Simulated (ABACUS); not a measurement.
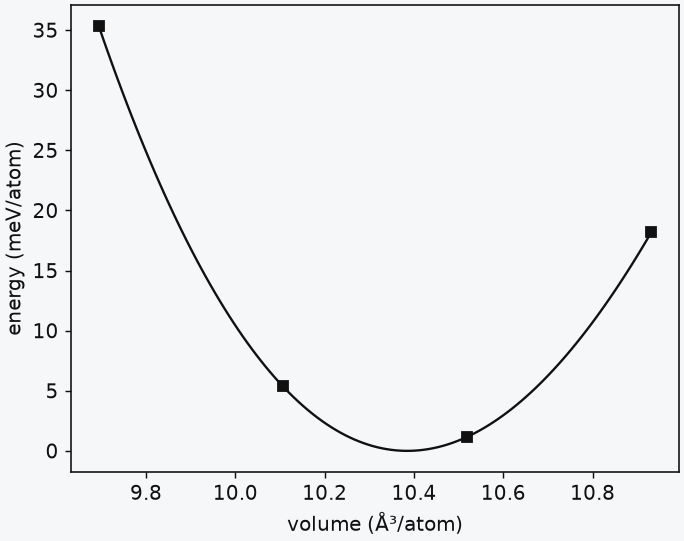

The figure shows the energy against volume.

How it was computed, with ABACUS 3.10.1: DFT in plane waves or numerical atomic orbitals with pseudopotentials, no spin polarisation; energies at scaled volumes of the given cell, shape and fractions fixed, counted from the fit's minimum, third-order Birch-Murnaghan fit. Level: PBEsol.

For which of these solids was it computed?
A. CdS, P6_3mc (No. 186)
B. TePb, Fm-3m (No. 225)
C. SiC, P6_3mc (No. 186)

C, SiC: energy from 1.16 meV/atom to 35.35 meV/atom, V0 10.38 Å³/atom, B0 220 GPa. The others give: TePb, energy from 0.35 meV/atom to 21.69 meV/atom, V0 33.34 Å³/atom, B0 45.4 GPa; CdS, energy from 0.49 meV/atom to 20.84 meV/atom, V0 24.87 Å³/atom, B0 60.8 GPa.

For CdS, limits of the calculation: shape and atomic fractions are frozen while scaling, which makes layered, chain and framework solids too stiff.

For SiC, limits of the calculation: shape and atomic fractions are frozen while scaling, which makes layered, chain and framework solids too stiff.

For TePb, limits of the calculation: spin-orbit coupling left out, heavy elements.

Run times: 14 of the runs behind this (PBEsol equation of state; inputs of 2 to 8 atoms) took 14 s to 2.9 min of wall time each (median 27 s), on 4 MPI ranks of various AMD EPYC and Intel Xeon processors. Launch command of the longest: `OMP_NUM_THREADS=1 mpirun -np 4 abacus > log`. The hosts were shared, so the times are rough.
